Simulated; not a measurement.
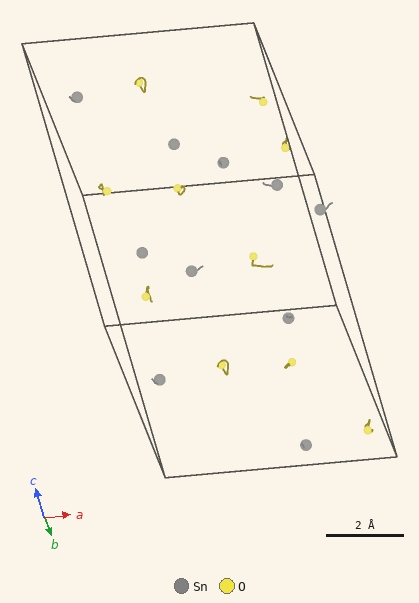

First-principles dynamics of a 16-atom cell of SnO (set up in Pmn2_1), 72 fs long. Lines trace each atom's path, in the colour of its element; spheres stand at the starting positions. Seen from a free direction in the simulation cell.

Method: DFT PBEsol, scalar-relativistic, plane waves, PAW. Run with plane-wave cutoff 420 eV; k-point mesh 2 × 2 × 2; Fermi-Dirac smearing 0.129 eV; volume 1.05 times that of the reference cell; Langevin thermostat (NVT); set temperature 1500 K; time step 2 fs; friction 0.02 per fs.

Question: Describe the motion.

Answer: In the second half of the run the atoms are, in the root-mean-square, this far from where they began (common drift taken out): O 0.24 Å, Sn 0.22 Å. The run lasts only 72 fs, too short to tell vibration from diffusion. Over the second half the temperature averages 1258 K (spread ±108 K). The potential energy in the second half lies on average 90.9 meV per atom above the first frame. The mean pressure there is −2.9 GPa.

The run took 4.5 min on 4 threads of Arm Neoverse N1 (shared host), peak memory 0.98 GiB.
